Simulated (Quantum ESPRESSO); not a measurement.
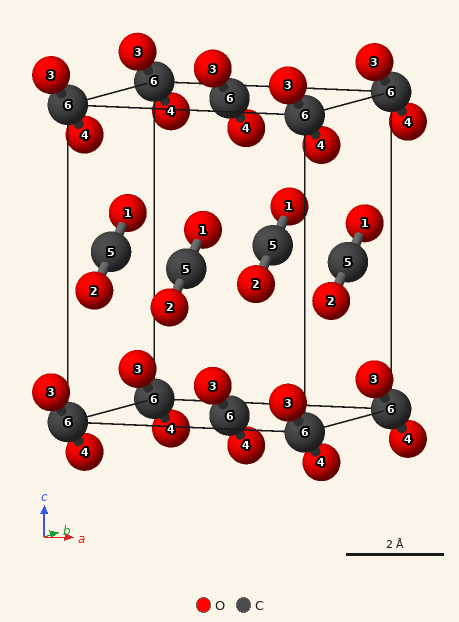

The input geometry (ball-and-stick view of the cell 2 times as large as that of the calculation, set on its symmetry axes, seen slightly off an axis; atoms are numbered from 1 in the order of the input). An atom can appear more than once, as a periodic image. Near neighbours in the periodic cell (some may lie outside the picture): O has 1 C at 1.17 Å; C has 2 O at 1.17 Å.

## Electronic-structure run of CO2

- system: CO2 (Cmce, 6 atoms in the cell)
- method: Kohn-Sham DFT of a periodic cell, r2SCAN, SG15 PBE 1.2, no spin polarisation (Quantum ESPRESSO 7.5)

The structure derives from a Materials Project entry.

Log:
```
This program is part of the open-source Quantum ESPRESSO suite
     for quantum simulation of materials; please cite
         "P. Giannozzi et al., J. Phys.:Condens. Matter 21 395502 (2009);
         "P. Giannozzi et al., J. Phys.:Condens. Matter 29 465901 (2017);
         "P. Giannozzi et al., J. Chem. Phys. 152 154105 (2020);
          URL
     in publications or presentations arising from this work. More details at

     IMPORTANT: XC functional enforced from input :
     Exchange-correlation= R2SCAN
                           (   0   0   0   0   0 497 498)
     Any further DFT definition will be discarded
     Please, verify this is what you really want

     K-points division:     npool     =       2
     Subspace diagonalization in iterative solution of the eigenvalue problem:
     a serial algorithm will be used

     G-vector sticks info
     --------------------
     sticks:   dense  smooth     PW     G-vecs:    dense   smooth      PW
     Sum        1255    1255    353                62305    62305    9603

     Using Slab Decomposition

     bravais-lattice index     =            0
     lattice parameter (alat)  =       8.0000  a.u.
     unit-cell volume          =     559.4713 (a.u.)^3
     number of atoms/cell      =            6
     number of atomic types    =            2
     number of electrons       =        32.00
     number of Kohn-Sham states=           24
     kinetic-energy cutoff     =      88.0000  Ry
     charge density cutoff     =     352.0000  Ry
     scf convergence threshold =      1.0E-08
     mixing beta               =       0.5000
     number of iterations used =            8  plain     mixing
     Exchange-correlation= R2SCAN
                           (   0   0   0   0   0 497 498)

     celldm(1)=   8.000000  celldm(2)=   0.000000  celldm(3)=   0.000000
     celldm(4)=   0.000000  celldm(5)=   0.000000  celldm(6)=   0.000000

     crystal axes: (cart. coord. in units of alat)
               a(1) = (   0.622644  -0.563936   0.000000 )
               a(2) = (   0.622644   0.563936   0.000000 )
               a(3) = (   0.000000   0.000000   1.555995 )

     reciprocal axes: (cart. coord. in units 2 pi/alat)
               b(1) = (  0.803027 -0.886625  0.000000 )
               b(2) = (  0.803027  0.886625 -0.000000 )
               b(3) = ( -0.000000  0.000000  0.642676 )

     PseudoPot. # 1 for O  read from file:
     O_ONCV_PBE-1.2.upf
     Pseudo is Norm-conserving, Zval =  6.0
     Generated using ONCVPSP code by D. R. Hamann
     Using radial grid of  602 points,  4 beta functions with:
                l(1) =   0
                l(2) =   0
                l(3) =   1
                l(4) =   1

     PseudoPot. # 2 for C  read from file:
     C_ONCV_PBE-1.2.upf
     Pseudo is Norm-conserving, Zval =  4.0
     Generated using ONCVPSP code by D. R. Hamann
     Using radial grid of  602 points,  4 beta functions with:
                l(1) =   0
                l(2) =   0
                l(3) =   1
                l(4) =   1

     atomic species   valence    mass     pseudopotential
     O                 6.00    15.99900     O ( 1.00)
     C                 4.00    12.01100     C ( 1.00)

     No symmetry found

   Cartesian axes

     site n.     atom                  positions (alat units)
         1        O      tau(   1) = (   0.6226438   0.2182337   0.9462884  )
         2        O      tau(   2) = (   0.6226438  -0.2182337   0.6097062  )
         3        O      tau(   3) = (   0.6226438   0.3457026   0.1682911  )
         4        O      tau(   4) = (   0.6226438  -0.3457026   1.3877035  )
         5        C      tau(   5) = (   0.6226438   0.0000000   0.7779973  )
         6        C      tau(   6) = (   0.0000000   0.0000000   0.0000000  )

     number of k points=   132  Fermi-Dirac smearing, width (Ry)=  0.0037

     Number of k-points >= 100: set verbosity='high' to print them.

     Dense  grid:    62305 G-vectors     FFT dimensions: (  45,  45,  75)

     WARNING: libxc functional with ID  497 depends
      on external parameters: check the user_guide of
      QE if you need to modify them or to check their
      default values.

     WARNING: libxc functional with ID  498 depends
      on external parameters: check the user_guide of
      QE if you need to modify them or to check their
      default values.

     Initial potential from superposition of free atoms

     starting charge      31.9823, renormalised to      32.0000
     Starting wfcs are random

     Self-consistent Calculation

     iteration #  1     ecut=    88.00 Ry     beta= 0.50
     Davidson diagonalization with overlap
     ethr =  1.00E-02,  avg # of iterations = 10.5

     total energy              =    -150.39646748 Ry
     estimated scf accuracy    <      47.16229423 Ry

     iteration #  2     ecut=    88.00 Ry     beta= 0.50
     Davidson diagonalization with overlap
     ethr =  1.00E-02,  avg # of iterations =  1.0

     total energy              =    -150.52995292 Ry
     estimated scf accuracy    <       8.82513163 Ry

     iteration #  3     ecut=    88.00 Ry     beta= 0.50
     Davidson diagonalization with overlap
     ethr =  1.00E-02,  avg # of iterations =  1.0

     total energy              =    -150.54866238 Ry
     estimated scf accuracy    <       0.78329692 Ry

     iteration #  4     ecut=    88.00 Ry     beta= 0.50
     Davidson diagonalization with overlap
     ethr =  2.45E-03,  avg # of iterations =  1.0

     total energy              =    -150.55643762 Ry
     estimated scf accuracy    <       0.00202290 Ry

     iteration #  5     ecut=    88.00 Ry     beta= 0.50
     Davidson diagonalization with overlap
     ethr =  6.32E-06,  avg # of iterations =  8.7

     total energy              =    -150.55695736 Ry
     estimated scf accuracy    <       0.00097436 Ry

     iteration #  6     ecut=    88.00 Ry     beta= 0.50
     Davidson diagonalization with overlap
     ethr =  3.04E-06,  avg # of iterations =  1.8

     total energy              =    -150.55697187 Ry
     estimated scf accuracy    <       0.00023508 Ry

     iteration #  7     ecut=    88.00 Ry     beta= 0.50
     Davidson diagonalization with overlap
     ethr =  7.35E-07,  avg # of iterations =  1.0

     total energy              =    -150.55696735 Ry
     estimated scf accuracy    <       0.00011319 Ry

     iteration #  8     ecut=    88.00 Ry     beta= 0.50
     Davidson diagonalization with overlap
     ethr =  3.54E-07,  avg # of iterations =  1.1

     total energy              =    -150.55697278 Ry
     estimated scf accuracy    <       0.00001005 Ry

     iteration #  9     ecut=    88.00 Ry     beta= 0.50
     Davidson diagonalization with overlap
     ethr =  3.14E-08,  avg # of iterations =  1.0

     total energy              =    -150.55697309 Ry
     estimated scf accuracy    <       0.00000050 Ry

     iteration # 10     ecut=    88.00 Ry     beta= 0.50
     Davidson diagonalization with overlap
     ethr =  1.55E-09,  avg # of iterations =  2.0

     total energy              =    -150.55697313 Ry
     estimated scf accuracy    <       0.00000018 Ry

     iteration # 11     ecut=    88.00 Ry     beta= 0.50
     Davidson diagonalization with overlap
     ethr =  5.58E-10,  avg # of iterations =  1.0

     total energy              =    -150.55697313 Ry
     estimated scf accuracy    <       0.00000002 Ry

     iteration # 12     ecut=    88.00 Ry     beta= 0.50
     Davidson diagonalization with overlap
     ethr =  5.29E-11,  avg # of iterations =  2.0

     End of self-consistent calculation

     Number of k-points >= 100: set verbosity='high' to print the bands.

     the Fermi energy is     0.5756 ev

!    total energy              =    -150.55697313 Ry
     estimated scf accuracy    <          6.4E-10 Ry
     smearing contrib. (-TS)   =       0.00000000 Ry
     internal energy E=F+TS    =    -150.55697313 Ry

     The total energy is F=E-TS. E is the sum of the following terms:
     one-electron contribution =     -88.25902959 Ry
     hartree contribution      =      56.28226103 Ry
     xc contribution           =     -34.70473014 Ry
     ewald contribution        =     -83.87547443 Ry

     convergence has been achieved in  12 iterations

     Forces acting on atoms (cartesian axes, Ry/au):

     atom    1 type  1   force =    -0.00000006   -0.02882267   -0.02087518
     atom    2 type  1   force =     0.00000032    0.02882225    0.02087433
     atom    3 type  1   force =    -0.00000056    0.02475980   -0.02051690
     atom    4 type  1   force =    -0.00000040   -0.02475921    0.02051710
     atom    5 type  2   force =     0.00000029    0.00000004   -0.00000008
     atom    6 type  2   force =     0.00000040   -0.00000021    0.00000073

     Total force =     0.067830     Total SCF correction =     0.000016

     Computing stress (Cartesian axis) and pressure

          total   stress  (Ry/bohr**3)                   (kbar)     P=      -21.50
   0.00003544  -0.00000000  -0.00000000            5.21       -0.00       -0.00
  -0.00000000  -0.00030057  -0.00000027           -0.00      -44.22       -0.04
  -0.00000000  -0.00000027  -0.00017327           -0.00       -0.04      -25.49

=------------------------------------------------------------------------------=
   JOB DONE.
=------------------------------------------------------------------------------=
```

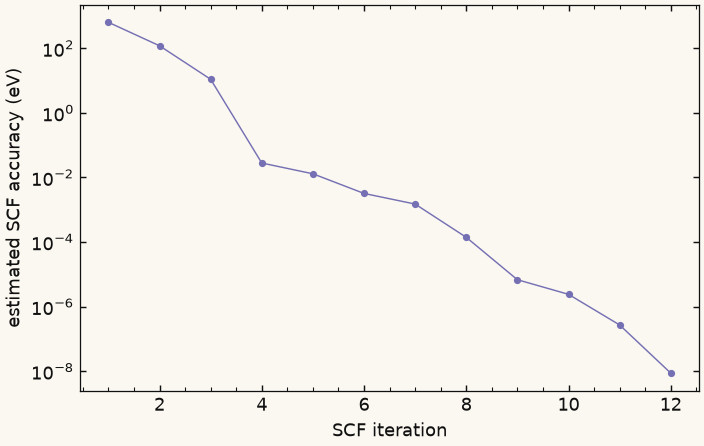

Convergence of the self-consistent field: estimated SCF accuracy against the iteration. The field takes 12 iterations in all.

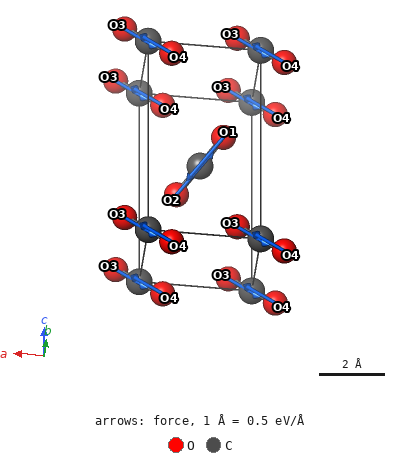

Forces on the atoms as blue arrows (ball-and-stick view of the cell of the calculation, seen at an oblique angle; atoms are numbered from 1 in the order of the input). The largest act on O1, O2 (0.92 eV/Å); O3, O4 (0.83 eV/Å). The geometry is not a stationary point of this energy.

The run was set up as follows.

The input:
```
&CONTROL
  calculation = 'scf'
  prefix = 'pwscf'
  outdir = './tmp'
  pseudo_dir = './pseudo'
  tprnfor = .true.
  tstress = .true.
  disk_io = 'low'
/
&SYSTEM
  ibrav = 0
  celldm(1) = 8
  nat = 6
  ntyp = 2
  ecutwfc = 88
  nbnd = 24
  input_dft = 'r2scan'
  occupations = 'smearing'
  smearing = 'fd'
  degauss = 0.00367493
  nosym = .true.
/
&ELECTRONS
  conv_thr = 1d-08
  electron_maxstep = 120
  mixing_beta = 0.5
/
ATOMIC_SPECIES
O     15.9990 O_ONCV_PBE-1.2.upf
C     12.0110 C_ONCV_PBE-1.2.upf
CELL_PARAMETERS alat
  0.6226437891907  -0.5639363503405   0.0000000000000
  0.6226437891907   0.5639363503405   0.0000000000000
  0.0000000000000   0.0000000000000   1.5559945643633
ATOMIC_POSITIONS crystal
O      0.3065085700    0.6934914300    0.6081566100
O      0.6934914300    0.3065085700    0.3918433900
O      0.1934914300    0.8065085700    0.1081566100
O      0.8065085700    0.1934914300    0.8918433900
C      0.5000000000    0.5000000000    0.5000000000
C      0.0000000000    0.0000000000    0.0000000000
K_POINTS automatic
8 8 4 0 0 0
```

File bands.in:
```
&CONTROL
  calculation = 'bands'
  prefix = 'pwscf'
  outdir = './tmp'
  pseudo_dir = './pseudo'
  disk_io = 'low'
  verbosity = 'high'
/
&SYSTEM
  ibrav = 0
  celldm(1) = 8
  nat = 6
  ntyp = 2
  ecutwfc = 88
  nbnd = 24
  input_dft = 'r2scan'
  occupations = 'smearing'
  smearing = 'fd'
  degauss = 0.00367493
  nosym = .true.
/
&ELECTRONS
  conv_thr = 1d-08
  electron_maxstep = 120
  mixing_beta = 0.5
  diago_full_acc = .true.
  startingwfc = 'random'
/
ATOMIC_SPECIES
O     15.9990 O_ONCV_PBE-1.2.upf
C     12.0110 C_ONCV_PBE-1.2.upf
CELL_PARAMETERS alat
  0.6226437891907  -0.5639363503405   0.0000000000000
  0.6226437891907   0.5639363503405   0.0000000000000
  0.0000000000000   0.0000000000000   1.5559945643633
ATOMIC_POSITIONS crystal
O      0.3065085700    0.6934914300    0.6081566100
O      0.6934914300    0.3065085700    0.3918433900
O      0.1934914300    0.8065085700    0.1081566100
O      0.8065085700    0.1934914300    0.8918433900
C      0.5000000000    0.5000000000    0.5000000000
C      0.0000000000    0.0000000000    0.0000000000
K_POINTS crystal
60
 0.0000000000  0.0000000000  0.0000000000 1
 0.0650112638 -0.0650112638  0.0000000000 1
 0.1300225276 -0.1300225276  0.0000000000 1
 0.1950337915 -0.1950337915  0.0000000000 1
 0.2600450553 -0.2600450553  0.0000000000 1
 0.3250563191 -0.3250563191  0.0000000000 1
 0.3900675829 -0.3900675829  0.0000000000 1
 0.4550788467 -0.4550788467  0.0000000000 1
 0.3640630774 -0.4640630774  0.0000000000 1
 0.2730473080 -0.4730473080  0.0000000000 1
 0.1820315387 -0.4820315387  0.0000000000 1
 0.0910157693 -0.4910157693  0.0000000000 1
 0.0000000000 -0.5000000000  0.0000000000 1
 0.0000000000 -0.5000000000 -0.1666666667 1
 0.0000000000 -0.5000000000 -0.3333333333 1
 0.0000000000 -0.5000000000 -0.5000000000 1
 0.0910157693 -0.4910157693 -0.5000000000 1
 0.1820315387 -0.4820315387 -0.5000000000 1
 0.2730473080 -0.4730473080 -0.5000000000 1
 0.3640630774 -0.4640630774 -0.5000000000 1
 0.4550788467 -0.4550788467 -0.5000000000 1
 0.3981939909 -0.3981939909 -0.5000000000 1
 0.3413091351 -0.3413091351 -0.5000000000 1
 0.2844242792 -0.2844242792 -0.5000000000 1
 0.2275394234 -0.2275394234 -0.5000000000 1
 0.1706545675 -0.1706545675 -0.5000000000 1
 0.1137697117 -0.1137697117 -0.5000000000 1
 0.0568848558 -0.0568848558 -0.5000000000 1
 0.0000000000  0.0000000000 -0.5000000000 1
 0.0000000000  0.0000000000 -0.3333333333 1
 0.0000000000  0.0000000000 -0.1666666667 1
 0.0000000000  0.0000000000  0.0000000000 1
-0.0555555556 -0.0555555556  0.0000000000 1
-0.1111111111 -0.1111111111  0.0000000000 1
-0.1666666667 -0.1666666667  0.0000000000 1
-0.2222222222 -0.2222222222  0.0000000000 1
-0.2777777778 -0.2777777778  0.0000000000 1
-0.3333333333 -0.3333333333  0.0000000000 1
-0.3888888889 -0.3888888889  0.0000000000 1
-0.4444444444 -0.4444444444  0.0000000000 1
-0.5000000000 -0.5000000000  0.0000000000 1
-0.4550788467 -0.5449211533  0.0000000000 1
-0.4550788467 -0.5449211533 -0.1666666667 1
-0.4550788467 -0.5449211533 -0.3333333333 1
-0.4550788467 -0.5449211533 -0.5000000000 1
-0.5000000000 -0.5000000000 -0.5000000000 1
-0.5000000000 -0.5000000000 -0.3333333333 1
-0.5000000000 -0.5000000000 -0.1666666667 1
-0.5000000000 -0.5000000000  0.0000000000 1
 0.0000000000  0.0000000000 -0.5000000000 1
-0.0500000000 -0.0500000000 -0.5000000000 1
-0.1000000000 -0.1000000000 -0.5000000000 1
-0.1500000000 -0.1500000000 -0.5000000000 1
-0.2000000000 -0.2000000000 -0.5000000000 1
-0.2500000000 -0.2500000000 -0.5000000000 1
-0.3000000000 -0.3000000000 -0.5000000000 1
-0.3500000000 -0.3500000000 -0.5000000000 1
-0.4000000000 -0.4000000000 -0.5000000000 1
-0.4500000000 -0.4500000000 -0.5000000000 1
-0.5000000000 -0.5000000000 -0.5000000000 1
```

Launched with:
```bash
OMP_NUM_THREADS=1 mpirun -n 2 pw.x -nk 2 -in pw.in > pw.out
OMP_NUM_THREADS=1 mpirun -n 2 pw.x -nk 2 -in bands.in > bands.out
```

Results in brief:

| quantity | value |
| --- | --- |
| outcome | converged |
| space group (tolerance 0.01 Å) | Cmce (64) |
| electrons treated | 32 |
| free energy | −2048.4320 eV |
| Fermi energy | 0.576 eV |
| gap on the k-point mesh | 7.15 eV |
| gap on the band path | 7.15 eV |
| pressure | −2.15 GPa |
| largest force (length of the vector) | 0.915 eV/Å |
| hardware | 2 threads of Intel Xeon (Granite Rapids), 192 GiB of memory available, shared host |
| wall time | 10 min (CPU time 20 min) |
| peak memory | 0.64 GiB |

Remarks:

Further notes kept with the run: potentials made for another functional. Points of doubt noted for this run: potentials made for another functional.
